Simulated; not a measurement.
## WSi₆: geometry relaxation (part 1 of 2)

WSi₆ (slab, 7 atoms in the cell), computed with DFT PBEsol, scalar-relativistic, plane waves, PAW, spin-polarised.

The structure derives from a Materials Project entry. The input holds or restrains some coordinates. It belongs to a series of runs on one base structure; here: W over the place (0/6, 3/6) of the surface cell, its height relaxed. Figures and captions count atoms from 1; the log counts them from 0 in places.

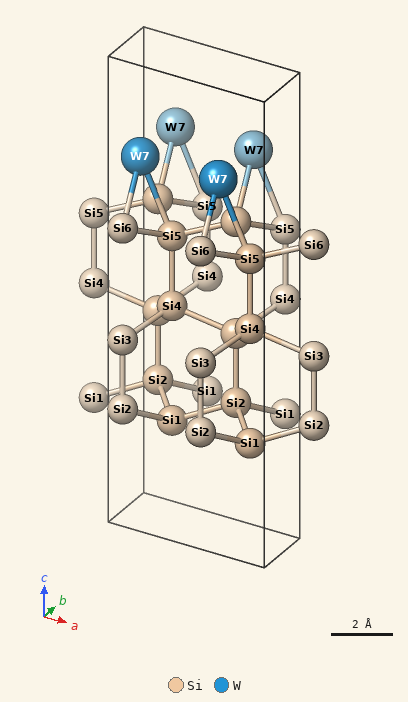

Figure 1. The starting structure (ball-and-stick view of the 2 × 1 repeat of the cell, with the vacuum cut short, seen slightly off an axis; neighbours outside the cell are drawn fainter; atoms are numbered from 1 in the order of the input). An atom can appear more than once, as a periodic image. Near neighbours in the periodic cell (some may lie outside the picture): Si has 3 Si at 2.35 Å; Si has 4 Si at 2.34 to 2.39 Å; Si has 4 Si at 2.31 to 2.39 Å and 1 W at 2.85 Å; Si has 3 Si at 2.31 Å and 2 W at 2.74 Å; W has 3 Si at 2.74 to 2.85 Å.

**Input file**
```yaml
crystal:
  lattice:
    - [3.8248883545, 0.0, 0.0]
    - [-1.9124441773, 3.3124504817, 0.0]
    - [0.0, 0.0, 26.1211317213]
  atoms:
    - { symbol: Si, position: [0.6666666667, 0.3333333333, 0.325407034] }
    - { symbol: Si, position: [0.3333333333, 0.6666666667, 0.3559122531] }
    - { symbol: Si, position: [0.3333333333, 0.6666666667, 0.44646421] }
    - { symbol: Si, position: [0.6666666667, 0.3333333333, 0.4756407863] }
    - { symbol: Si, position: [0.6666666667, 0.3333333333, 0.5672640819] }
    - { symbol: Si, position: [0.3333333333, 0.6666666667, 0.592936641] }
    - { symbol: W, position: [0.3333333333, 1.1666666667, 0.6679716747], spin: 4.0 }
basis:
  ecutwfc: 420
kpoints:
  mp_grid: { grid: [9, 9, 1] }
hamiltonian:
  xc: pbesol
scf:
  occupations: { method: gaussian, width: 0.05 }
output:
  forces: true
  eigenvalues: true
  populations: true
  write_density: true
  write_potential: true
  elf: true
  volumetric_format: npy
magnetization:
  spin_polarized: true
relax:
  adjacent_minimum: "off"
  f_tol: 0.02
  max_steps: 25
  constraints: [{ sites: [0, 1, 2, 3, 4, 5] }, { site: 6, fix: xy }]
efield:
  axis: 3
  dipole_correction: true
  ramp_width: 0.04
```

Run as:
```bash
dft run input.yaml --threads 1 --pin off --max-ram 2560MiB --backend cpu --events-out ev --progress --plain --runs-dir out
```

**Log**
```
Engine: dft, aarch64-unknown-linux-gnu
Pseudopotentials: kind: paw
Pseudopotential: Si, paw, valence charge 4, recommended cutoff 420 eV (normal), Si.paw
Pseudopotential: W, paw, valence charge 14, recommended cutoff 420 eV (normal), W.paw
Functional definition: PBEsol
  exchange = pbesol_x
  correlation = pbesol_c
Crystal: 7 atoms, lattice volume = 330.948 Å³
Basis set: ecut = 420 eV, 6459 PW (Γ), exchange–correlation on 54×54×360 points (8 copies of the dense FFT grid, shifted against one another)
Bands: 28, of which v1, the nominal top of the filled ones, is band 19 counted from 1 (18 counted from 0)
Symmetry: 2 space group operations
k-points: 25 of 81 (time reversal used)
Non-local potential: Si, projectors of the file, l = 0: 2, l = 1: 2, l = 2: 2
Non-local potential: W, projectors of the file, l = 0: 3, l = 1: 2, l = 2: 2, l = 3: 1
PAW form: soft (Blöchl's): semilocal exchange-correlation on the pseudo side does not see the compensation charge
PAW frozen core: Si, regenerated for the run's functional, and the local potential with it (the file was generated under x = pbe(κ = 0.804, μ = 0.2195149727645171), c = pbe(β = 0.06672455060314922))
PAW frozen core: W, regenerated for the run's functional, and the local potential with it (the file was generated under x = pbe(κ = 0.804, μ = 0.2195149727645171), c = pbe(β = 0.06672455060314922))
PAW one-centre angular grid: Si, 110 points (default); XC on 64 Gauss nodes
PAW one-centre angular grid: W, 590 points (default); XC on 64 Gauss nodes
Initial density: superposition of atomic densities (neutral atoms: chi_scale 0, normalization atom)
Starting moments: Σ|m| = 4 μB on 1 of 7 sites
Initial wavefunctions: pseudopotential atomic-orbital guess
Functional: x = pbesol(κ = 0.804, μ = 0.12345679012345678), c = pbesol(β = 0.046)
SCF iter   1: F=—  HF=-13978.963546 eV  |F-HF|=—  |Δ(HF+E_count)|=         —  Δρ=1.79e-2 (↑1.79e-2 ↓1.42e-2)  dr2=1.95e1  dr2_m=1.35e-1  M=3.606 μB ∫|m|=3.913 μB  β_m=1.00  ethr=3.10e-3  p=0.000 e·Å  D=3.66e-7 V/Å  ΔV_dip=-0.00 eV  dr2_dipole=8.43e0  V_vac-E_F(+/−)=6.16/6.16 eV  ⟨swp⟩=10.1  Hψ=9109  notcnv=0
Mixer restart at iter 1: flushing history
efield: sawtooth ramp at fractional position 0.9767 (placed from the atoms, in the widest stretch of the axis that holds none; the zero of the levels goes with the place), width 0.0400; the density the first Hamiltonian is built on has a dipole p = 0.000 e·Å; the dipole correction subtracts the counter field D = 3.66e-7 V/Å, which shifts the + side's vacuum level by -0.00 eV against the − side's; the planar-averaged density in the ramp window peaks in size at 1.2e-6 e/Å³
preconditioner: auto → LDOS  [metal: Δε(μ)=0.019 eV  Ē_g=7.018 eV  σ=0.050 eV  W_gap=0.21  n_scr=20 (ndim 8)  ℏωp=11.2 eV  f_vac=0.488  D(μ)=5.61/eV (n_scr^D=14)]
spin=Collinear: LDOS preconditioning applied to the charge; magnetization (m = ρ↑ − ρ↓) channel mixes plain (no charge-response kernel on spin).
SCF iter   2: F=—  HF=-13978.320705 eV  |F-HF|=—  |Δ(HF+E_count)|=   6.43e-1  Δρ=1.08e-2 (↑1.08e-2 ↓1.04e-2)  dr2=8.84e0  dr2_m=8.63e-3  M=3.290 μB ∫|m|=3.930 μB  β_m=0.52  ethr=3.10e-3  p=0.024 e·Å  D=1.29e-2 V/Å  ΔV_dip=-0.34 eV  dr2_dipole=2.92e0  V_vac-E_F(+/−)=5.65/5.99 eV  ⟨swp⟩=2.5  Hψ=2239  notcnv=0  defer=150
density mixer auto → msr1: a metal under ldos (density of states about μ 1.11 of a free-electron gas's, 20 screened modes)
SCF iter   3: F=—  HF=-13977.830743 eV  |F-HF|=—  |Δ(HF+E_count)|=   4.90e-1  Δρ=5.49e-3 (↑4.64e-3 ↓5.49e-3)  dr2=8.01e-1  dr2_m=5.56e-2  M=2.802 μB ∫|m|=3.984 μB  β_m=0.75  ethr=3.10e-3  p=0.064 e·Å  D=3.50e-2 V/Å  ΔV_dip=-0.92 eV  dr2_dipole=1.75e-1  V_vac-E_F(+/−)=4.64/5.56 eV  ⟨swp⟩=3.3  Hψ=2407  notcnv=0  defer=174
SCF iter   4: F=—  HF=-13977.934549 eV  |F-HF|=—  |Δ(HF+E_count)|=   1.04e-1  Δρ=1.78e-3 (↑1.78e-3 ↓1.74e-3)  dr2=1.84e-1  dr2_m=4.05e-3  M=2.659 μB ∫|m|=3.956 μB  β_m=0.78  ethr=2.11e-3  p=0.047 e·Å  D=2.56e-2 V/Å  ΔV_dip=-0.67 eV  dr2_dipole=1.39e-2  V_vac-E_F(+/−)=4.68/5.35 eV  ⟨swp⟩=2.1  Hψ=2013  notcnv=0  defer=149
SCF iter   5: F=—  HF=-13977.953696 eV  |F-HF|=—  |Δ(HF+E_count)|=         —  Δρ=1.67e-3 (↑1.67e-3 ↓1.43e-3)  dr2=1.85e-2  dr2_m=6.61e-3  M=2.385 μB ∫|m|=3.871 μB  β_m=0.78  ethr=4.85e-4  p=0.039 e·Å  D=2.13e-2 V/Å  ΔV_dip=-0.56 eV  dr2_dipole=3.67e-3  V_vac-E_F(+/−)=4.59/5.15 eV  ⟨swp⟩=2.1  Hψ=1859  notcnv=0  defer=159
SCF iter   6: F=—  HF=-13977.960064 eV  |F-HF|=—  |Δ(HF+E_count)|=   6.37e-3  Δρ=9.77e-4 (↑9.77e-4 ↓8.71e-4)  dr2=2.70e-3  dr2_m=2.40e-3  M=2.281 μB ∫|m|=3.824 μB  β_m=0.89  ethr=4.86e-5  p=0.034 e·Å  D=1.85e-2 V/Å  ΔV_dip=-0.48 eV  dr2_dipole=1.54e-4  V_vac-E_F(+/−)=4.55/5.04 eV  ⟨swp⟩=2.6  Hψ=2216  notcnv=0  defer=159
SCF iter   7: F=—  HF=-13977.962726 eV  |F-HF|=—  |Δ(HF+E_count)|=   2.66e-3  Δρ=1.98e-4 (↑1.98e-4 ↓1.94e-4)  dr2=9.95e-4  dr2_m=4.30e-5  M=2.200 μB ∫|m|=3.787 μB  β_m=0.82  ethr=7.10e-6  p=0.030 e·Å  D=1.64e-2 V/Å  ΔV_dip=-0.43 eV  dr2_dipole=1.03e-4  V_vac-E_F(+/−)=4.51/4.94 eV  ⟨swp⟩=2.3  Hψ=2607  notcnv=0  defer=152
SCF iter   8: F=—  HF=-13977.962685 eV  |F-HF|=—  |Δ(HF+E_count)|=   4.10e-5  Δρ=9.48e-5 (↑8.39e-5 ↓9.48e-5)  dr2=6.46e-5  dr2_m=1.88e-5  M=2.200 μB ∫|m|=3.787 μB  β_m=0.82  ethr=2.62e-6  p=0.029 e·Å  D=1.60e-2 V/Å  ΔV_dip=-0.42 eV  dr2_dipole=8.79e-7  V_vac-E_F(+/−)=4.51/4.92 eV  ⟨swp⟩=2.1  Hψ=2011  notcnv=0  defer=147
SCF iter   9: F=—  HF=-13977.962709 eV  |F-HF|=—  |Δ(HF+E_count)|=   2.44e-5  Δρ=4.61e-5 (↑4.45e-5 ↓4.61e-5)  dr2=2.17e-5  dr2_m=5.03e-6  M=2.201 μB ∫|m|=3.786 μB  β_m=0.81  ethr=1.70e-7  p=0.029 e·Å  D=1.60e-2 V/Å  ΔV_dip=-0.42 eV  dr2_dipole=9.06e-6  V_vac-E_F(+/−)=4.51/4.92 eV  ⟨swp⟩=2.3  Hψ=2306  notcnv=0  defer=147
SCF iter  10: F=—  HF=-13977.962717 eV  |F-HF|=—  |Δ(HF+E_count)|=   7.58e-6  Δρ=1.66e-5 (↑1.66e-5 ↓1.55e-5)  dr2=1.21e-5  dr2_m=5.93e-7  M=2.200 μB ∫|m|=3.785 μB  β_m=0.83  ethr=5.70e-8  p=0.029 e·Å  D=1.61e-2 V/Å  ΔV_dip=-0.42 eV  dr2_dipole=7.72e-6  V_vac-E_F(+/−)=4.50/4.92 eV  ⟨swp⟩=2.0  Hψ=2224  notcnv=0  defer=147
SCF iter  11: F=—  HF=-13977.962718 eV  |F-HF|=—  |Δ(HF+E_count)|=   9.28e-7  Δρ=8.15e-6 (↑8.15e-6 ↓7.05e-6)  dr2=1.22e-5  dr2_m=4.73e-8  M=2.200 μB ∫|m|=3.785 μB  β_m=0.80  ethr=3.17e-8  p=0.029 e·Å  D=1.61e-2 V/Å  ΔV_dip=-0.42 eV  dr2_dipole=7.79e-6  V_vac-E_F(+/−)=4.50/4.92 eV  ⟨swp⟩=1.2  Hψ=1423  notcnv=0  defer=147
SCF iter  12: F=-13977.962717 eV  HF=-13977.962717 eV  |F-HF|=7.60e-7  |Δ(HF+E_count)|=   1.25e-7  Δρ=4.63e-6 (↑4.63e-6 ↓3.41e-6)  dr2=6.82e-7  dr2_m=3.30e-8  M=2.200 μB ∫|m|=3.785 μB  ethr=2.63e-8  p=0.030 e·Å  D=1.62e-2 V/Å  ΔV_dip=-0.42 eV  dr2_dipole=2.05e-7  V_vac-E_F(+/−)=4.50/4.92 eV  ⟨swp⟩=22.1  Hψ=13784  notcnv=0
SCF 1 converged in 12 iterations: F = -13977.962717 eV  dr2 = 6.82e-7
  greatest PAW one-centre occupation: 1.000 electrons in one spin orbital (limit 2), on the W atom at site 6 (counted from 0), in its partial waves of l = 0
relax step   1: F+E_penalty+E_count = -13977.96271664 eV  Δ(F+E_penalty+E_count) = +0.000e0 eV  max|allowed force component| = 1.635e0 eV/Å  Δτ_max = 0.0000 Å  (12 SCF iters, dr2 threshold 1.00e-5 eV, accepted)
Initial density: handed on by an earlier stage of this run
Starting moments: Σ|m| = 4 μB on 1 of 7 sites; this step starts from the density that it was given
Initial wavefunctions: those handed on with the density
iter 1 solved again at ethr=1.16e-3 eV; its pass at ethr=3.10e-3 eV (dr2=4.40e-1 eV) is discarded
SCF iter   1: F=—  HF=-13978.210151 eV  |F-HF|=—  |Δ(HF+E_count)|=         —  Δρ=1.61e-2 (↑1.61e-2 ↓1.44e-2)  dr2=4.34e-1  dr2_m=6.63e-1  M=1.009 μB ∫|m|=2.669 μB  β_m=0.55  ethr=1.16e-3  p=0.030 e·Å  D=1.62e-2 V/Å  ΔV_dip=-0.42 eV  dr2_dipole=2.34e-3  V_vac-E_F(+/−)=4.45/4.87 eV  ⟨swp⟩=1.3  Hψ=6261  notcnv=0  defer=123
efield: sawtooth ramp at fractional position 0.9767 (handed on by an earlier solve), width 0.0400; the density the first Hamiltonian is built on has a dipole p = 0.030 e·Å; the dipole correction subtracts the counter field D = 1.62e-2 V/Å, which shifts the + side's vacuum level by -0.42 eV against the − side's; the planar-averaged density in the ramp window peaks in size at 1.2e-6 e/Å³
preconditioner: auto → LDOS  [metal: Δε(μ)=0.006 eV  Ē_g=6.629 eV  σ=0.050 eV  W_gap=0.07  n_scr=20 (ndim 8)  ℏωp=11.2 eV  f_vac=0.502  D(μ)=3.94/eV (n_scr^D=12)]
spin=Collinear: LDOS preconditioning applied to the charge; magnetization (m = ρ↑ − ρ↓) channel mixes plain (no charge-response kernel on spin).
SCF iter   2: F=—  HF=-13978.459505 eV  |F-HF|=—  |Δ(HF+E_count)|=   2.49e-1  Δρ=9.99e-3 (↑9.99e-3 ↓8.56e-3)  dr2=2.13e-1  dr2_m=2.39e-1  M=0.589 μB ∫|m|=2.279 μB  β_m=0.52  ethr=1.14e-3  p=0.036 e·Å  D=1.97e-2 V/Å  ΔV_dip=-0.51 eV  dr2_dipole=1.46e-2  V_vac-E_F(+/−)=4.37/4.88 eV  ⟨swp⟩=2.8  Hψ=2170  notcnv=0  defer=141
density mixer auto → msr1: a metal under ldos (density of states about μ 1.32 of a free-electron gas's, 20 screened modes)
SCF iter   3: F=—  HF=-13978.413911 eV  |F-HF|=—  |Δ(HF+E_count)|=   4.56e-2  Δρ=2.48e-3 (↑2.48e-3 ↓2.34e-3)  dr2=6.93e-2  dr2_m=1.48e-2  M=0.144 μB ∫|m|=1.832 μB  β_m=0.74  ethr=5.61e-4  p=0.041 e·Å  D=2.26e-2 V/Å  ΔV_dip=-0.59 eV  dr2_dipole=3.18e-2  V_vac-E_F(+/−)=4.26/4.85 eV  ⟨swp⟩=3.0  Hψ=2725  notcnv=0  defer=145
SCF iter   4: F=—  HF=-13978.383854 eV  |F-HF|=—  |Δ(HF+E_count)|=   3.01e-2  Δρ=5.70e-4 (↑5.14e-4 ↓5.70e-4)  dr2=8.82e-3  dr2_m=4.90e-4  M=0.160 μB ∫|m|=1.800 μB  β_m=0.68  ethr=1.82e-4  p=0.040 e·Å  D=2.16e-2 V/Å  ΔV_dip=-0.57 eV  dr2_dipole=4.30e-3  V_vac-E_F(+/−)=4.25/4.82 eV  ⟨swp⟩=2.1  Hψ=2027  notcnv=0  defer=149
SCF iter   5: F=—  HF=-13978.384040 eV  |F-HF|=—  |Δ(HF+E_count)|=   1.86e-4  Δρ=2.39e-4 (↑2.39e-4 ↓2.32e-4)  dr2=5.34e-4  dr2_m=1.33e-4  M=0.164 μB ∫|m|=1.785 μB  β_m=0.76  ethr=2.32e-5  p=0.038 e·Å  D=2.10e-2 V/Å  ΔV_dip=-0.55 eV  dr2_dipole=1.75e-4  V_vac-E_F(+/−)=4.26/4.81 eV  ⟨swp⟩=1.9  Hψ=1652  notcnv=0  defer=150
SCF iter   6: F=—  HF=-13978.384382 eV  |F-HF|=—  |Δ(HF+E_count)|=   3.43e-4  Δρ=1.00e-4 (↑7.16e-5 ↓1.00e-4)  dr2=8.40e-5  dr2_m=1.81e-5  M=0.149 μB ∫|m|=1.762 μB  β_m=0.79  ethr=1.41e-6  p=0.039 e·Å  D=2.11e-2 V/Å  ΔV_dip=-0.55 eV  dr2_dipole=7.94e-6  V_vac-E_F(+/−)=4.25/4.81 eV  ⟨swp⟩=2.4  Hψ=2303  notcnv=0  defer=151
iter 7 did not close the SCF: its close was put off for a magnetic moment that had not settled (scf_convergence_deferred on its scf_iter line)
SCF iter   7: F=-13978.384428 eV  HF=-13978.384429 eV  |F-HF|=8.92e-7  |Δ(HF+E_count)|=   4.65e-5  Δρ=5.41e-5 (↑4.46e-5 ↓5.41e-5)  dr2=1.39e-5  dr2_m=6.31e-6  M=0.145 μB ∫|m|=1.754 μB  β_m=0.89  ethr=2.21e-7  p=0.038 e·Å  D=2.10e-2 V/Å  ΔV_dip=-0.55 eV  dr2_dipole=1.21e-6  V_vac-E_F(+/−)=4.26/4.81 eV  ⟨swp⟩=23.2  Hψ=15590  notcnv=0
SCF iter   8: F=-13978.384447 eV  HF=-13978.384453 eV  |F-HF|=5.70e-6  |Δ(HF+E_count)|=   2.44e-5  Δρ=1.78e-5 (↑1.51e-5 ↓1.78e-5)  dr2=7.95e-6  dr2_m=4.08e-7  M=0.136 μB ∫|m|=1.744 μB  ethr=3.66e-8  p=0.038 e·Å  D=2.10e-2 V/Å  ΔV_dip=-0.55 eV  dr2_dipole=4.80e-8  V_vac-E_F(+/−)=4.26/4.81 eV  ⟨swp⟩=13.6  Hψ=13066  notcnv=0
SCF 2 converged in 8 iterations: F = -13978.384447 eV  dr2 = 7.95e-6
[... from here on the iterations of each SCF are left out, up to the last one ...]
relax step   2: F+E_penalty+E_count = -13978.38444733 eV  Δ(F+E_penalty+E_count) = -4.217e-1 eV  max|allowed force component| = 2.417e0 eV/Å  Δτ_max = 0.1950 Å  (8 SCF iters, dr2 threshold 1.00e-4 eV, accepted)
efield: sawtooth ramp at fractional position 0.9767 (handed on by an earlier solve), width 0.0400; the density the first Hamiltonian is built on has a dipole p = 0.038 e·Å; the dipole correction subtracts the counter field D = 2.10e-2 V/Å, which shifts the + side's vacuum level by -0.55 eV against the − side's; the planar-averaged density in the ramp window peaks in size at 1.1e-6 e/Å³
preconditioner: auto → LDOS  [metal: Δε(μ)=0.013 eV  Ē_g=6.731 eV  σ=0.050 eV  W_gap=0.14  n_scr=20 (ndim 8)  ℏωp=11.2 eV  f_vac=0.512  D(μ)=4.59/eV (n_scr^D=12)]
spin=Collinear: LDOS preconditioning applied to the charge; magnetization (m = ρ↑ − ρ↓) channel mixes plain (no charge-response kernel on spin).
density mixer auto → msr1: a metal under ldos (density of states about μ 1.25 of a free-electron gas's, 20 screened modes)
SCF 3 converged in 11 iterations: F = -13978.770761 eV  dr2 = 2.80e-7
relax step   3: F+E_penalty+E_count = -13978.77076099 eV  Δ(F+E_penalty+E_count) = -3.863e-1 eV  max|allowed force component| = 1.235e0 eV/Å  Δτ_max = 0.1950 Å  (11 SCF iters, dr2 threshold 1.00e-4 eV, accepted)
efield: sawtooth ramp at fractional position 0.9767 (handed on by an earlier solve), width 0.0400; the density the first Hamiltonian is built on has a dipole p = 0.025 e·Å; the dipole correction subtracts the counter field D = 1.37e-2 V/Å, which shifts the + side's vacuum level by -0.36 eV against the − side's; the planar-averaged density in the ramp window peaks in size at 1.1e-6 e/Å³
preconditioner: auto → LDOS  [metal: Δε(μ)=0.006 eV  Ē_g=6.840 eV  σ=0.050 eV  W_gap=0.07  n_scr=20 (ndim 8)  ℏωp=11.2 eV  f_vac=0.517  D(μ)=5.26/eV (n_scr^D=14)]
spin=Collinear: LDOS preconditioning applied to the charge; magnetization (m = ρ↑ − ρ↓) channel mixes plain (no charge-response kernel on spin).
density mixer auto → msr1: a metal under ldos (density of states about μ 1.19 of a free-electron gas's, 20 screened modes)
SCF 4 converged in 10 iterations: F = -13978.811999 eV  dr2 = 2.95e-7
relax step   4: F+E_penalty+E_count = -13978.81199937 eV  Δ(F+E_penalty+E_count) = -4.124e-2 eV  max|allowed force component| = 8.808e-1 eV/Å  Δτ_max = 0.1552 Å  (10 SCF iters, dr2 threshold 1.00e-4 eV, accepted)
efield: sawtooth ramp at fractional position 0.9767 (handed on by an earlier solve), width 0.0400; the density the first Hamiltonian is built on has a dipole p = 0.027 e·Å; the dipole correction subtracts the counter field D = 1.45e-2 V/Å, which shifts the + side's vacuum level by -0.38 eV against the − side's; the planar-averaged density in the ramp window peaks in size at 1.1e-6 e/Å³
preconditioner: auto → LDOS  [metal: Δε(μ)=0.003 eV  Ē_g=6.735 eV  σ=0.050 eV  W_gap=0.04  n_scr=20 (ndim 8)  ℏωp=11.2 eV  f_vac=0.513  D(μ)=4.23/eV (n_scr^D=12)]
spin=Collinear: LDOS preconditioning applied to the charge; magnetization (m = ρ↑ − ρ↓) channel mixes plain (no charge-response kernel on spin).
density mixer auto → msr1: a metal under ldos (density of states about μ 1.21 of a free-electron gas's, 20 screened modes)
SCF 5 converged in 7 iterations: F = -13978.835772 eV  dr2 = 8.89e-7
relax step   5: F+E_penalty+E_count = -13978.83577193 eV  Δ(F+E_penalty+E_count) = -2.377e-2 eV  max|allowed force component| = 9.141e-3 eV/Å  Δτ_max = 0.0548 Å  (7 SCF iters, dr2 threshold 1.00e-4 eV, accepted)
iter 1 solved again at ethr=2.67e-9 eV; its pass at ethr=3.10e-3 eV (dr2=1.02e-6 eV) is discarded
SCF iter   1: F=—  HF=-13978.835773 eV  |F-HF|=—  |Δ(HF+E_count)|=         —  Δρ=7.80e-6 (↑6.97e-6 ↓7.80e-6)  dr2=1.02e-6  dr2_m=1.20e-7  M=-1.040 μB ∫|m|=1.062 μB  β_m=1.00  ethr=2.67e-9  p=0.026 e·Å  D=1.42e-2 V/Å  ΔV_dip=-0.37 eV  dr2_dipole=7.34e-8  V_vac-E_F(+/−)=4.39/4.76 eV  ⟨swp⟩=1.0  Hψ=4000  notcnv=0
efield: sawtooth ramp at fractional position 0.9767 (handed on by an earlier solve), width 0.0400; the density the first Hamiltonian is built on has a dipole p = 0.026 e·Å; the dipole correction subtracts the counter field D = 1.42e-2 V/Å, which shifts the + side's vacuum level by -0.37 eV against the − side's; the planar-averaged density in the ramp window peaks in size at 1.1e-6 e/Å³
preconditioner: auto → LDOS  [metal: Δε(μ)=0.011 eV  Ē_g=6.749 eV  σ=0.050 eV  W_gap=0.12  n_scr=14 (ndim 8)  ℏωp=11.2 eV  f_vac=0.513  D(μ)=4.41/eV (n_scr^D=12)]
spin=Collinear: LDOS preconditioning applied to the charge; magnetization (m = ρ↑ − ρ↓) channel mixes plain (no charge-response kernel on spin).
SCF iter   2: F=—  HF=-13978.835773 eV  |F-HF|=—  |Δ(HF+E_count)|=   2.52e-7  Δρ=7.06e-6 (↑6.59e-6 ↓7.06e-6)  dr2=4.52e-7  dr2_m=1.27e-7  M=-1.039 μB ∫|m|=1.061 μB  β_m=0.65  ethr=2.67e-9  p=0.026 e·Å  D=1.42e-2 V/Å  ΔV_dip=-0.37 eV  dr2_dipole=1.23e-7  V_vac-E_F(+/−)=4.39/4.76 eV  ⟨swp⟩=1.7  Hψ=1505  notcnv=0
density mixer auto → msr1: a metal under ldos (density of states about μ 1.21 of a free-electron gas's, 20 screened modes)
iter 3 did not close the SCF: its close was put off for a magnetic moment that had not settled (scf_convergence_deferred on its scf_iter line)
SCF iter   3: F=-13978.835773 eV  HF=-13978.835773 eV  |F-HF|=1.64e-8  |Δ(HF+E_count)|=   1.03e-7  Δρ=1.53e-6 (↑1.28e-6 ↓1.53e-6)  dr2=1.43e-8  dr2_m=4.41e-9  M=-1.039 μB ∫|m|=1.061 μB  β_m=0.82  ethr=2.63e-10  p=0.026 e·Å  D=1.42e-2 V/Å  ΔV_dip=-0.37 eV  dr2_dipole=8.84e-10  V_vac-E_F(+/−)=4.39/4.76 eV  ⟨swp⟩=9.5  Hψ=10254  notcnv=0
iter 4 did not close the SCF: its close was put off for a magnetic moment that had not settled (scf_convergence_deferred on its scf_iter line)
SCF iter   4: F=-13978.835773 eV  HF=-13978.835773 eV  |F-HF|=2.96e-9  |Δ(HF+E_count)|=   4.24e-8  Δρ=7.21e-7 (↑7.21e-7 ↓5.98e-7)  dr2=6.77e-9  dr2_m=8.78e-10  M=-1.039 μB ∫|m|=1.060 μB  β_m=0.87  ethr=3.77e-11  p=0.026 e·Å  D=1.42e-2 V/Å  ΔV_dip=-0.37 eV  dr2_dipole=8.10e-10  V_vac-E_F(+/−)=4.39/4.76 eV  ⟨swp⟩=8.3  Hψ=9273  notcnv=0
SCF iter   5: F=-13978.835773 eV  HF=-13978.835773 eV  |F-HF|=9.02e-10  |Δ(HF+E_count)|=   5.85e-9  Δρ=3.25e-7 (↑2.57e-7 ↓3.25e-7)  dr2=1.30e-9  dr2_m=2.06e-10  M=-1.038 μB ∫|m|=1.060 μB  ethr=1.78e-11  p=0.026 e·Å  D=1.42e-2 V/Å  ΔV_dip=-0.37 eV  dr2_dipole=4.97e-10  V_vac-E_F(+/−)=4.39/4.76 eV  ⟨swp⟩=7.2  Hψ=8616  notcnv=0
SCF 6 converged in 5 iterations: F = -13978.835773 eV  dr2 = 1.30e-9
relax step   6: F+E_penalty+E_count = -13978.83577281 eV  Δ(F+E_penalty+E_count) = -8.839e-7 eV  max|allowed force component| = 9.840e-3 eV/Å  Δτ_max = 0.0000 Å  (5 SCF iters, accepted)
```

The PBEsol relaxation behind this (7 atoms in its input) took 6.9 min of wall time on one thread of Arm Neoverse V2, with a peak memory of 0.87 GiB. The host was shared, and the program was a development build.
